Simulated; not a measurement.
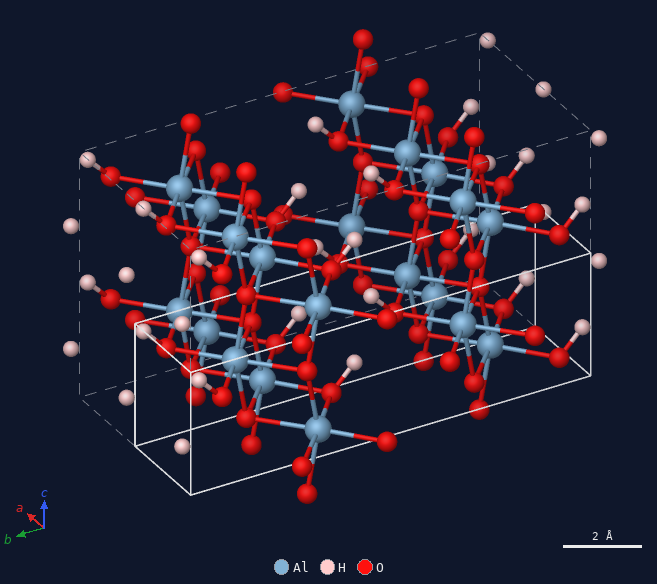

Drawn in the ball-and-stick manner and seen from a general direction. A block of 2×1×2 cells is shown, with one conventional unit cell in solid outline. Some neighbours outside the box are added.

The formula is AlHO2. Space group Cmc2_1 (No. 36), lattice base-centred orthorhombic. There are 16 atoms in the cell: 4 Al, 4 H, 8 O. Al bonds to six O in a distorted octahedral arrangement at about 1.9 Å. Each H is bonded to one O at about 1.0 Å. O takes two kinds of site: 4a with four Al at about 1.9 Å; 4a with two Al and one H in a trigonal pyramidal arrangement (about 1.9 Å to Al, 1.0 Å to H). The bonds build AlHO2 layers parallel to (010).

Its origin is a structure as deposited in the Crystallography Open Database. Earlier steps of the study may have refined or changed the cell and positions. It was run through an electronic-structure code as a DFT input.

The LDA single point behind this (8 atoms in its input) took 8.5 s of wall time on 4 threads of Arm Neoverse V1, with a peak memory of 0.5 GiB. The host was shared, and the program was a development build.
